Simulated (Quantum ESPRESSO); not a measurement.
## Single-point calculation of BN

- system: BN (Fmm2, 2 atoms in the cell)
- method: Kohn-Sham DFT of a periodic cell, PBE, SSSP 1.3 efficiency PBE, no spin polarisation (Quantum ESPRESSO 7.5)

The structure derives from a Materials Project entry.

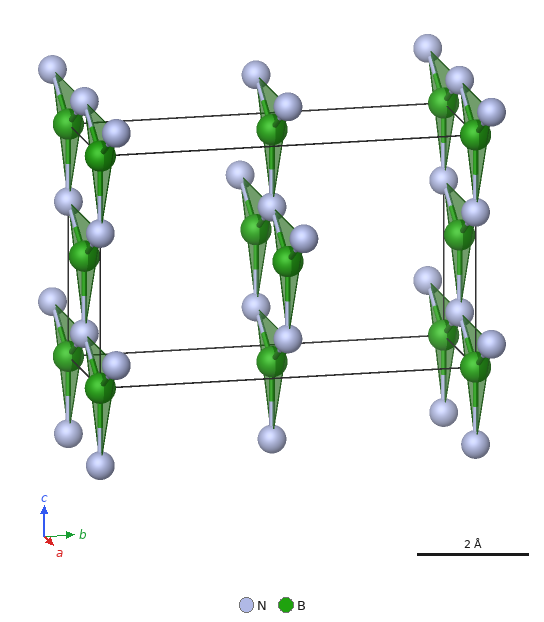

Figure 1. The structure (polyhedral view of the cell 4 times as large as that of the calculation, set on its symmetry axes, seen slightly off an axis; polyhedra are completed across the faces of the cell).

Key numbers:

```json
{"quantity": "outcome", "value": "converged"}
{"quantity": "space group (tolerance 0.01 Å)", "value": "Fmm2 (42)"}
{"quantity": "electrons treated", "value": "8"}
{"quantity": "free energy", "value": "−364.2560 eV"}
{"quantity": "Fermi energy", "value": "5.686 eV"}
{"quantity": "gap on the k-point mesh", "value": "3.92 eV"}
{"quantity": "pressure", "value": "2.21 GPa"}
{"quantity": "largest force (length of the vector)", "value": "0.009 eV/Å"}
{"quantity": "hardware", "value": "1 thread of Arm Neoverse V1, 24 GiB of memory available, shared host"}
{"quantity": "wall time", "value": "68 s"}
{"quantity": "peak memory", "value": "0.1 GiB"}
```

Input file:
```
&CONTROL
  calculation = 'scf'
  prefix = 'pwscf'
  outdir = './tmp'
  pseudo_dir = './pseudo'
  tprnfor = .true.
  tstress = .true.
  disk_io = 'nowf'
/
&SYSTEM
  ibrav = 0
  nat = 2
  ntyp = 2
  ecutwfc = 60
  ecutrho = 480
  nbnd = 9
  occupations = 'smearing'
  smearing = 'fd'
  degauss = 0.00367493
/
&ELECTRONS
  conv_thr = 4d-10
  electron_maxstep = 120
  mixing_beta = 0.5
/
ATOMIC_SPECIES
N     14.0070 N.pbe-n-radius_5.UPF
B     10.8100 b_pbe_v1.4.uspp.F.UPF
CELL_PARAMETERS angstrom
   0.0000000000    3.4953158300    2.1660912400
   1.2516321000    0.0000000000    2.1660912400
   1.2516321000    3.4953158300    0.0000000000
ATOMIC_POSITIONS crystal
N      0.6666513400    0.6666513400    0.3333486600
B      0.0000486500    0.0000486500    0.9999513500
K_POINTS automatic
13 13 13 0 0 0
```

Launch command:
```bash
OMP_NUM_THREADS=1 pw.x -in pw.in > pw.out
```

Log:
```
This program is part of the open-source Quantum ESPRESSO suite
     for quantum simulation of materials; please cite
         "P. Giannozzi et al., J. Phys.:Condens. Matter 21 395502 (2009);
         "P. Giannozzi et al., J. Phys.:Condens. Matter 29 465901 (2017);
         "P. Giannozzi et al., J. Chem. Phys. 152 154105 (2020);
          URL
     in publications or presentations arising from this work. More details at

     Message from routine setup:
     using ibrav=0 with symmetry is DISCOURAGED, use correct ibrav instead

     G-vector sticks info
     --------------------
     sticks:   dense  smooth     PW     G-vecs:    dense   smooth      PW
     Sum        1251     631    219                22831     8043    1647

     Using Slab Decomposition

     bravais-lattice index     =            0
     lattice parameter (alat)  =       7.7707  a.u.
     unit-cell volume          =     127.8988 (a.u.)^3
     number of atoms/cell      =            2
     number of atomic types    =            2
     number of electrons       =         8.00
     number of Kohn-Sham states=            9
     kinetic-energy cutoff     =      60.0000  Ry
     charge density cutoff     =     480.0000  Ry
     scf convergence threshold =      4.0E-10
     mixing beta               =       0.5000
     number of iterations used =            8  plain     mixing
     Exchange-correlation=  SLA  PW   PBX  PBC
                           (   1   4   3   4   0   0   0)

     celldm(1)=   7.770701  celldm(2)=   0.000000  celldm(3)=   0.000000
     celldm(4)=   0.000000  celldm(5)=   0.000000  celldm(6)=   0.000000

     crystal axes: (cart. coord. in units of alat)
               a(1) = (   0.000000   0.850012   0.526763 )
               a(2) = (   0.304379   0.000000   0.526763 )
               a(3) = (   0.304379   0.850012   0.000000 )

     reciprocal axes: (cart. coord. in units 2 pi/alat)
               b(1) = ( -1.642686  0.588227  0.949193 )
               b(2) = (  1.642686 -0.588227  0.949193 )
               b(3) = (  1.642686  0.588227 -0.949193 )

     PseudoPot. # 1 for N  read from file:
     N.pbe-n-radius_5.UPF
     Pseudo is Ultrasoft + core correction, Zval =  5.0
     Generated using "atomic" code by A. Dal Corso  v.5.1
     Using radial grid of 1085 points,  4 beta functions with:
                l(1) =   0
                l(2) =   0
                l(3) =   1
                l(4) =   1
     Q(r) pseudized with 0 coefficients

     PseudoPot. # 2 for B  read from file:
     b_pbe_v1.4.uspp.F.UPF
     Pseudo is Ultrasoft + core correction, Zval =  3.0
     Generated by new atomic code, or converted to UPF format
     Using radial grid of  781 points,  4 beta functions with:
                l(1) =   0
                l(2) =   0
                l(3) =   1
                l(4) =   1
     Q(r) pseudized with  8 coefficients,  rinner =    1.100   1.100   1.100

     atomic species   valence    mass     pseudopotential
     N                 5.00    14.00700     N ( 1.00)
     B                 3.00    10.81000     B ( 1.00)

      4 Sym. Ops. (no inversion) found

   Cartesian axes

     site n.     atom                  positions (alat units)
         1        N      tau(   1) = (   0.3043795   0.8500121   0.7023348  )
         2        B      tau(   2) = (   0.3043795   0.8500121   0.0000513  )

     number of k points=   343  Fermi-Dirac smearing, width (Ry)=  0.0037

     Number of k-points >= 100: set verbosity='high' to print them.

     Dense  grid:    22831 G-vectors     FFT dimensions: (  60,  36,  50)

     Smooth grid:     8043 G-vectors     FFT dimensions: (  40,  24,  36)

     Initial potential from superposition of free atoms

     starting charge       7.9997, renormalised to       8.0000
     Starting wfcs are    8 randomized atomic wfcs +    1 random wfcs

     Self-consistent Calculation

     iteration #  1     ecut=    60.00 Ry     beta= 0.50
     Davidson diagonalization with overlap
     ethr =  1.00E-02,  avg # of iterations =  4.9

     total energy              =     -26.69299399 Ry
     estimated scf accuracy    <       0.37949272 Ry

     iteration #  2     ecut=    60.00 Ry     beta= 0.50
     Davidson diagonalization with overlap
     ethr =  4.74E-03,  avg # of iterations =  1.4

     total energy              =     -26.76559597 Ry
     estimated scf accuracy    <       0.03630149 Ry

     iteration #  3     ecut=    60.00 Ry     beta= 0.50
     Davidson diagonalization with overlap
     ethr =  4.54E-04,  avg # of iterations =  3.0

     total energy              =     -26.77170184 Ry
     estimated scf accuracy    <       0.00387794 Ry

     iteration #  4     ecut=    60.00 Ry     beta= 0.50
     Davidson diagonalization with overlap
     ethr =  4.85E-05,  avg # of iterations =  3.2

     total energy              =     -26.77226416 Ry
     estimated scf accuracy    <       0.00017604 Ry

     iteration #  5     ecut=    60.00 Ry     beta= 0.50
     Davidson diagonalization with overlap
     ethr =  2.20E-06,  avg # of iterations =  3.9

     total energy              =     -26.77231821 Ry
     estimated scf accuracy    <       0.00003320 Ry

     iteration #  6     ecut=    60.00 Ry     beta= 0.50
     Davidson diagonalization with overlap
     ethr =  4.15E-07,  avg # of iterations =  1.6

     total energy              =     -26.77232398 Ry
     estimated scf accuracy    <       0.00000111 Ry

     iteration #  7     ecut=    60.00 Ry     beta= 0.50
     Davidson diagonalization with overlap
     ethr =  1.39E-08,  avg # of iterations =  3.3

     total energy              =     -26.77232463 Ry
     estimated scf accuracy    <       0.00000008 Ry

     iteration #  8     ecut=    60.00 Ry     beta= 0.50
     Davidson diagonalization with overlap
     ethr =  1.02E-09,  avg # of iterations =  2.4

     total energy              =     -26.77232465 Ry
     estimated scf accuracy    <          5.2E-09 Ry

     iteration #  9     ecut=    60.00 Ry     beta= 0.50
     Davidson diagonalization with overlap
     ethr =  6.55E-11,  avg # of iterations =  2.1

     total energy              =     -26.77232465 Ry
     estimated scf accuracy    <          1.2E-09 Ry

     iteration # 10     ecut=    60.00 Ry     beta= 0.50
     Davidson diagonalization with overlap
     ethr =  1.47E-11,  avg # of iterations =  1.9

     End of self-consistent calculation

     Number of k-points >= 100: set verbosity='high' to print the bands.

     the Fermi energy is     5.6864 ev

!    total energy              =     -26.77232465 Ry
     estimated scf accuracy    <          4.7E-12 Ry
     smearing contrib. (-TS)   =      -0.00000000 Ry
     internal energy E=F+TS    =     -26.77232465 Ry

     The total energy is F=E-TS. E is the sum of the following terms:
     one-electron contribution =     -10.06772119 Ry
     hartree contribution      =       9.05832197 Ry
     xc contribution           =      -8.54338509 Ry
     ewald contribution        =     -17.21954033 Ry

     convergence has been achieved in  10 iterations

     Forces acting on atoms (cartesian axes, Ry/au):

     atom    1 type  1   force =    -0.00000000   -0.00000000   -0.00036904
     atom    2 type  2   force =     0.00000000    0.00000000    0.00036904

     Total force =     0.000522     Total SCF correction =     0.000001

     Computing stress (Cartesian axis) and pressure

          total   stress  (Ry/bohr**3)                   (kbar)     P=       22.13
   0.00017470  -0.00000000   0.00000000           25.70       -0.00        0.00
   0.00000000   0.00009887  -0.00000000            0.00       14.54       -0.00
   0.00000000  -0.00000000   0.00017777            0.00       -0.00       26.15

=------------------------------------------------------------------------------=
   JOB DONE.
=------------------------------------------------------------------------------=
```

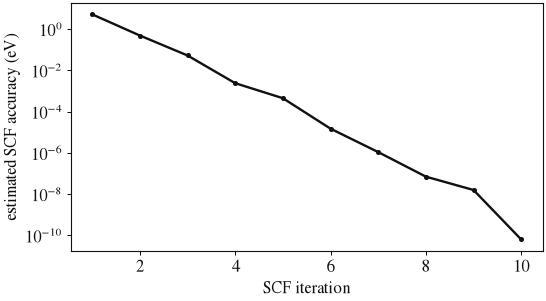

Figure 2. Convergence of the self-consistent field: estimated SCF accuracy against the iteration. The field takes 10 iterations in all.
